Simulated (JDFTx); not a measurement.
**Run report: Na₂Te, geometry relaxation (part 2 of 2)**

Continued. System: Na₂Te (Fm-3m, 3 atoms in the cell). Method: Kohn-Sham DFT of a periodic cell, LDA, PseudoDojo-SR-LDA-0.4.1-standard, no spin polarisation (JDFTx 1.7.0 (patched build)); cutoff 1197.3 eV, 6×6×6 k-mesh, fermi-dirac of 0.05 eV. The structure derives from an entry of the Crystallography Open Database.

Geometry of the input (Å; fractional positions):
```
0.0000  3.6570  3.6570
3.6570  0.0000  3.6570
3.6570  3.6570  0.0000
Te 0.0000  0.0000  0.0000
Na 0.7500  0.7500  0.7500
Na 0.2500  0.2500  0.2500
```

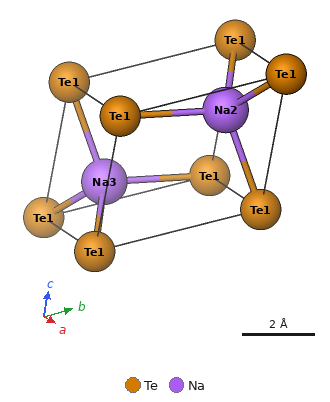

**Figure 1.** The geometry at step 3 of the log (ball-and-stick view of the cell of the calculation, seen slightly off an axis; atoms are numbered from 1 in the order of the input).

The program's output, continued
```
# Energy components:
   Eewald =      -92.7339063082173567
       EH =       70.3362588605922952
     Eloc =     -189.6158792496838146
      Enl =      -58.5256161159801849
      Exc =      -37.6247101487272460
 Exc_core =       11.1682252744153505
       KE =      112.2018226492277506
-------------------------------------
     Etot =     -184.7938050383732218
       TS =        0.0000000000214403
-------------------------------------
        F =     -184.7938050383946518

LatticeMinimize: Iter:   1  F: -184.793805038394652  |grad|_K:  6.387e-03  alpha:  7.000e+00  linmin: -1.000e+00

#--- Lowdin population analysis ---
# oxidation-state Te -1.046
# oxidation-state Na +0.562 +0.562

-------- Electronic minimization -----------
Will mix electronic density at each iteration.
	FillingsUpdate:  mu: +0.132312138  nElectrons: 34.000000
	FillingsUpdate:  mu: +0.156503508  nElectrons: 34.000000
SCF: Cycle:  0   F: -184.794701630949419   dF: -5.538e-03   |Residual|: 1.189e-02   |deigs|: 1.315e-02
	FillingsUpdate:  mu: +0.157666297  nElectrons: 34.000000
SCF: Cycle:  1   F: -184.794957735779008   dF: -2.561e-04   |Residual|: 4.202e-03   |deigs|: 3.242e-03
	FillingsUpdate:  mu: +0.158395178  nElectrons: 34.000000
SCF: Cycle:  2   F: -184.795009605478128   dF: -5.187e-05   |Residual|: 1.065e-03   |deigs|: 1.938e-03
	FillingsUpdate:  mu: +0.158415088  nElectrons: 34.000000
SCF: Cycle:  3   F: -184.795009948318523   dF: -3.428e-07   |Residual|: 2.096e-04   |deigs|: 6.465e-05
	FillingsUpdate:  mu: +0.158448651  nElectrons: 34.000000
SCF: Cycle:  4   F: -184.795010078743900   dF: -1.304e-07   |Residual|: 1.009e-04   |deigs|: 8.072e-05
	FillingsUpdate:  mu: +0.158447173  nElectrons: 34.000000
SCF: Cycle:  5   F: -184.795010087992466   dF: -9.249e-09   |Residual|: 9.761e-05   |deigs|: 4.304e-05
	FillingsUpdate:  mu: +0.158449663  nElectrons: 34.000000
SCF: Cycle:  6   F: -184.795010092245917   dF: -4.253e-09   |Residual|: 1.707e-05   |deigs|: 8.034e-06
	FillingsUpdate:  mu: +0.158450414  nElectrons: 34.000000
SCF: Cycle:  7   F: -184.795010092872218   dF: -6.263e-10   |Residual|: 1.807e-05   |deigs|: 5.292e-06
	FillingsUpdate:  mu: +0.158450697  nElectrons: 34.000000
SCF: Cycle:  8   F: -184.795010093146004   dF: -2.738e-10   |Residual|: 2.362e-06   |deigs|: 3.802e-06
SCF: Converged (|Delta E|<1.000000e-09 for 2 iters).

Setting wave functions to eigenvectors of Hamiltonian
# Lattice vectors:
R =
[            0      6.70114      6.70114  ]
[      6.70114            0      6.70114  ]
[      6.70114      6.70114            0  ]
unit cell volume = 601.834

# Strain tensor in Cartesian coordinates:
[   -0.0303273            0            0  ]
[            0   -0.0303273            0  ]
[            0            0   -0.0303273  ]

# Stress tensor in Cartesian coordinates [Eh/a0^3]:
[ -6.69107e-06            0            0  ]
[            0 -6.69107e-06            0  ]
[            0            0 -6.69107e-06  ]

# Ionic positions in lattice coordinates:
ion Te   0.000000000000000   0.000000000000000  -0.000000000000000 1
ion Na   0.750000000000000   0.750000000000000   0.750000000000000 1
ion Na   0.250000000000000   0.250000000000000   0.250000000000000 1

# Forces in Cartesian coordinates:
force Te   0.000000000000000   0.000000000000000  -0.000000000000000 1
force Na   0.000000000000000  -0.000000000000000  -0.000000000000000 1
force Na  -0.000000000000000   0.000000000000000   0.000000000000000 1

# Energy components:
   Eewald =      -95.3167041048892401
       EH =       68.5652504825871034
     Eloc =     -185.2963653919144065
      Enl =      -58.5130239822082245
      Exc =      -37.6546265701722476
 Exc_core =       11.1682251975472031
       KE =      112.2522342759063179
-------------------------------------
     Etot =     -184.7950100931434747
       TS =        0.0000000000025298
-------------------------------------
        F =     -184.7950100931460042

LatticeMinimize: Iter:   2  F: -184.795010093146004  |grad|_K:  8.011e-04  alpha:  1.000e+00  linmin:  1.000e+00

#--- Lowdin population analysis ---
# oxidation-state Te -1.052
# oxidation-state Na +0.564 +0.564

-------- Electronic minimization -----------
Will mix electronic density at each iteration.
	FillingsUpdate:  mu: +0.158450697  nElectrons: 34.000000
	FillingsUpdate:  mu: +0.155725459  nElectrons: 34.000000
SCF: Cycle:  0   F: -184.795023472487657   dF: -8.894e-05   |Residual|: 1.226e-03   |deigs|: 2.681e-04
	FillingsUpdate:  mu: +0.155603039  nElectrons: 34.000000
SCF: Cycle:  1   F: -184.795026299617007   dF: -2.827e-06   |Residual|: 4.528e-04   |deigs|: 3.380e-04
	FillingsUpdate:  mu: +0.155524926  nElectrons: 34.000000
SCF: Cycle:  2   F: -184.795026886764475   dF: -5.871e-07   |Residual|: 1.356e-04   |deigs|: 2.136e-04
	FillingsUpdate:  mu: +0.155527219  nElectrons: 34.000000
SCF: Cycle:  3   F: -184.795026893841964   dF: -7.077e-09   |Residual|: 5.701e-05   |deigs|: 1.586e-05
	FillingsUpdate:  mu: +0.155521392  nElectrons: 34.000000
SCF: Cycle:  4   F: -184.795026897259589   dF: -3.418e-09   |Residual|: 1.661e-05   |deigs|: 8.656e-06
	FillingsUpdate:  mu: +0.155522355  nElectrons: 34.000000
SCF: Cycle:  5   F: -184.795026897662552   dF: -4.030e-10   |Residual|: 8.152e-06   |deigs|: 3.530e-06
	FillingsUpdate:  mu: +0.155522104  nElectrons: 34.000000
SCF: Cycle:  6   F: -184.795026897828535   dF: -1.660e-10   |Residual|: 2.224e-06   |deigs|: 4.844e-06
SCF: Converged (|Delta E|<1.000000e-09 for 2 iters).

Setting wave functions to eigenvectors of Hamiltonian
# Lattice vectors:
R =
[            0       6.7209       6.7209  ]
[       6.7209            0       6.7209  ]
[       6.7209       6.7209            0  ]
unit cell volume = 607.172

# Strain tensor in Cartesian coordinates:
[   -0.0274689            0            0  ]
[            0   -0.0274689            0  ]
[            0            0   -0.0274689  ]

# Stress tensor in Cartesian coordinates [Eh/a0^3]:
[  2.64346e-07            0            0  ]
[            0  2.64346e-07            0  ]
[            0            0  2.64346e-07  ]

# Ionic positions in lattice coordinates:
ion Te   0.000000000000000  -0.000000000000000  -0.000000000000000 1
ion Na   0.750000000000000   0.750000000000000   0.750000000000000 1
ion Na   0.250000000000000   0.250000000000000   0.250000000000000 1

# Forces in Cartesian coordinates:
force Te   0.000000000000000   0.000000000000000  -0.000000000000000 1
force Na   0.000000000000000   0.000000000000000  -0.000000000000000 1
force Na   0.000000000000000  -0.000000000000000   0.000000000000000 1

# Energy components:
   Eewald =      -95.0365635079464681
       EH =       68.7557376762380272
     Eloc =     -185.7631363674161946
      Enl =      -58.5144526445523923
      Exc =      -37.6512769079593639
 Exc_core =       11.1682251957867980
       KE =      112.2464396580242720
-------------------------------------
     Etot =     -184.7950268978253234
       TS =        0.0000000000032156
-------------------------------------
        F =     -184.7950268978285351

LatticeMinimize: Iter:   3  F: -184.795026897828535  |grad|_K:  3.193e-05  alpha:  1.000e+00  linmin:  1.000e+00

#--- Lowdin population analysis ---
# oxidation-state Te -1.051
# oxidation-state Na +0.564 +0.564

-------- Electronic minimization -----------
Will mix electronic density at each iteration.
	FillingsUpdate:  mu: +0.155522104  nElectrons: 34.000000
	FillingsUpdate:  mu: +0.155622062  nElectrons: 34.000000
SCF: Cycle:  0   F: -184.795026931346655   dF: -1.217e-07   |Residual|: 4.181e-05   |deigs|: 2.800e-06
	FillingsUpdate:  mu: +0.155626687  nElectrons: 34.000000
SCF: Cycle:  1   F: -184.795026936151430   dF: -4.805e-09   |Residual|: 1.922e-05   |deigs|: 1.177e-05
	FillingsUpdate:  mu: +0.155629877  nElectrons: 34.000000
SCF: Cycle:  2   F: -184.795026937142097   dF: -9.907e-10   |Residual|: 3.355e-06   |deigs|: 1.017e-05
	FillingsUpdate:  mu: +0.155629692  nElectrons: 34.000000
SCF: Cycle:  3   F: -184.795026937164664   dF: -2.257e-11   |Residual|: 1.950e-06   |deigs|: 3.602e-06
SCF: Converged (|Delta E|<1.000000e-09 for 2 iters).

Setting wave functions to eigenvectors of Hamiltonian
# Lattice vectors:
R =
[            0      6.72016      6.72016  ]
[      6.72016            0      6.72016  ]
[      6.72016      6.72016            0  ]
unit cell volume = 606.974

# Strain tensor in Cartesian coordinates:
[    -0.027575            0            0  ]
[            0    -0.027575            0  ]
[            0            0    -0.027575  ]

# Stress tensor in Cartesian coordinates [Eh/a0^3]:
[   5.8478e-08            0            0  ]
[            0   5.8478e-08            0  ]
[            0            0   5.8478e-08  ]

# Ionic positions in lattice coordinates:
ion Te   0.000000000000000  -0.000000000000000  -0.000000000000000 1
ion Na   0.750000000000000   0.750000000000000   0.750000000000000 1
ion Na   0.250000000000000   0.250000000000000   0.250000000000000 1

# Forces in Cartesian coordinates:
force Te   0.000000000000000  -0.000000000000000   0.000000000000000 1
force Na   0.000000000000000  -0.000000000000000   0.000000000000000 1
force Na  -0.000000000000000   0.000000000000000  -0.000000000000000 1

# Energy components:
   Eewald =      -95.0469318585858076
       EH =       68.7486995155725111
     Eloc =     -185.7458780377875200
      Enl =      -58.5143994608242721
      Exc =      -37.6514030257898398
 Exc_core =       11.1682251957521501
       KE =      112.2466607345012903
-------------------------------------
     Etot =     -184.7950269371614809
       TS =        0.0000000000031871
-------------------------------------
        F =     -184.7950269371646641

LatticeMinimize: Iter:   4  F: -184.795026937164664  |grad|_K:  7.061e-06  alpha:  1.000e+00  linmin: -1.000e+00

#--- Lowdin population analysis ---
# oxidation-state Te -1.051
# oxidation-state Na +0.564 +0.564

-------- Electronic minimization -----------
Will mix electronic density at each iteration.
	FillingsUpdate:  mu: +0.155629692  nElectrons: 34.000000
	FillingsUpdate:  mu: +0.155656956  nElectrons: 34.000000
SCF: Cycle:  0   F: -184.795026937153182   dF: -7.242e-09   |Residual|: 4.702e-06   |deigs|: 2.916e-06
	FillingsUpdate:  mu: +0.155657543  nElectrons: 34.000000
SCF: Cycle:  1   F: -184.795026938868773   dF: -1.716e-09   |Residual|: 8.603e-06   |deigs|: 3.114e-06
	FillingsUpdate:  mu: +0.155656777  nElectrons: 34.000000
SCF: Cycle:  2   F: -184.795026938700147   dF: +1.686e-10   |Residual|: 1.325e-05   |deigs|: 3.428e-06
	FillingsUpdate:  mu: +0.155658267  nElectrons: 34.000000
SCF: Cycle:  3   F: -184.795026939054026   dF: -3.539e-10   |Residual|: 4.502e-06   |deigs|: 6.296e-06
	FillingsUpdate:  mu: +0.155658900  nElectrons: 34.000000
SCF: Cycle:  4   F: -184.795026939097454   dF: -4.343e-11   |Residual|: 7.045e-07   |deigs|: 6.372e-06
SCF: Converged (|Delta E|<1.000000e-09 for 2 iters).

Setting wave functions to eigenvectors of Hamiltonian
# Lattice vectors:
R =
[            0      6.71997      6.71997  ]
[      6.71997            0      6.71997  ]
[      6.71997      6.71997            0  ]
unit cell volume = 606.92

# Strain tensor in Cartesian coordinates:
[   -0.0276035            0            0  ]
[            0   -0.0276035            0  ]
[            0            0   -0.0276035  ]

# Stress tensor in Cartesian coordinates [Eh/a0^3]:
[ -1.31033e-08            0            0  ]
[            0 -1.31033e-08            0  ]
[            0            0 -1.31033e-08  ]

# Ionic positions in lattice coordinates:
ion Te   0.000000000000000  -0.000000000000000  -0.000000000000000 1
ion Na   0.750000000000000   0.750000000000000   0.750000000000000 1
ion Na   0.250000000000000   0.250000000000000   0.250000000000000 1

# Forces in Cartesian coordinates:
force Te  -0.000000000000000  -0.000000000000000  -0.000000000000000 1
force Na   0.000000000000000   0.000000000000000  -0.000000000000000 1
force Na   0.000000000000000  -0.000000000000000   0.000000000000000 1

# Energy components:
   Eewald =      -95.0497153218176010
       EH =       68.7467969244787867
     Eloc =     -185.7412277289212454
      Enl =      -58.5143869476900917
      Exc =      -37.6514352030776465
 Exc_core =       11.1682251957435330
       KE =      112.2467161421899249
-------------------------------------
     Etot =     -184.7950269390942708
       TS =        0.0000000000031796
-------------------------------------
        F =     -184.7950269390974540

LatticeMinimize: Iter:   5  F: -184.795026939097454  |grad|_K:  1.582e-06  alpha:  1.000e+00  linmin:  1.000e+00
LatticeMinimize: Converged (|Delta F|<1.000000e-06 for 2 iters).

#--- Lowdin population analysis ---
# oxidation-state Te -1.051
# oxidation-state Na +0.564 +0.564

Dumping 'run.eigStats' ...
	eMin: -1.735211 at state 0 ( [ +0.000000 +0.000000 +0.000000 ] spin 0 )
	HOMO: +0.115641 at state 0 ( [ +0.000000 +0.000000 +0.000000 ] spin 0 )
	mu  : +0.155659
	LUMO: +0.191093 at state 0 ( [ +0.000000 +0.000000 +0.000000 ] spin 0 )
	eMax: +0.529512 at state 11 ( [ +0.000000 +0.333333 -0.333333 ] spin 0 )
	HOMO-LUMO gap: +0.075453
	Optical gap  : +0.075453 at state 0 ( [ +0.000000 +0.000000 +0.000000 ] spin 0 )
Done!
```

Trajectory as extended XYZ (Å, eV, eV/Å), 6 frames, from step=0 to step=5
```
3
Lattice="0.0000 3.6570 3.6570 3.6570 0.0000 3.6570 3.6570 3.6570 0.0000" Properties=species:S:1:pos:R:3:forces:R:3 step=0 energy=-5028.48636
Te    0.0000    0.0000    0.0000    0.0000   0.0000   0.0000
Na    5.4855    5.4855    5.4855    0.0000   0.0000   0.0000
Na    1.8285    1.8285    1.8285    0.0000   0.0000   0.0000
3
Lattice="0.0000 3.6449 3.6449 3.6449 0.0000 3.6449 3.6449 3.6449 0.0000" Properties=species:S:1:pos:R:3:forces:R:3 step=1 energy=-5028.49560
Te    0.0000    0.0000    0.0000    0.0000   0.0000   0.0000
Na    5.4673    5.4673    5.4673    0.0000   0.0000   0.0000
Na    1.8224    1.8224    1.8224    0.0000   0.0000   0.0000
3
Lattice="0.0000 3.5461 3.5461 3.5461 0.0000 3.5461 3.5461 3.5461 0.0000" Properties=species:S:1:pos:R:3:forces:R:3 step=2 energy=-5028.52840
Te    0.0000    0.0000    0.0000    0.0000   0.0000   0.0000
Na    5.3191    5.3191    5.3191    0.0000   0.0000   0.0000
Na    1.7730    1.7730    1.7730    0.0000   0.0000   0.0000
3
Lattice="0.0000 3.5565 3.5565 3.5565 0.0000 3.5565 3.5565 3.5565 0.0000" Properties=species:S:1:pos:R:3:forces:R:3 step=3 energy=-5028.52885
Te    0.0000    0.0000    0.0000    0.0000   0.0000   0.0000
Na    5.3348    5.3348    5.3348    0.0000   0.0000   0.0000
Na    1.7783    1.7783    1.7783    0.0000   0.0000   0.0000
3
Lattice="0.0000 3.5562 3.5562 3.5562 0.0000 3.5562 3.5562 3.5562 0.0000" Properties=species:S:1:pos:R:3:forces:R:3 step=4 energy=-5028.52885
Te    0.0000    0.0000    0.0000    0.0000   0.0000   0.0000
Na    5.3342    5.3342    5.3342    0.0000   0.0000   0.0000
Na    1.7781    1.7781    1.7781    0.0000   0.0000   0.0000
3
Lattice="0.0000 3.5561 3.5561 3.5561 0.0000 3.5561 3.5561 3.5561 0.0000" Properties=species:S:1:pos:R:3:forces:R:3 step=5 energy=-5028.52885
Te    0.0000    0.0000    0.0000    0.0000   0.0000   0.0000
Na    5.3341    5.3341    5.3341    0.0000   0.0000   0.0000
Na    1.7780    1.7780    1.7780    0.0000   0.0000   0.0000
```

Key numbers

| quantity | value |
| --- | --- |
| outcome | converged |
| space group (tolerance 0.01 Å) | Fm-3m (225) |
| electrons treated | 34 |
| free energy | −5028.5289 eV |
| gap on the k-point mesh | 2.05 eV |
| pressure | 0.00 GPa |
| final volume | 89.94 Å³ |
| largest force (length of the vector) at the end | under 0.001 eV/Å |
| final cell | a = 5.029 Å, b = 5.029 Å, c = 5.029 Å, α = 60.00°, β = 60.00°, γ = 60.00° |
| hardware | 2 threads of Arm Neoverse V2, 24 GiB of memory available, shared host |
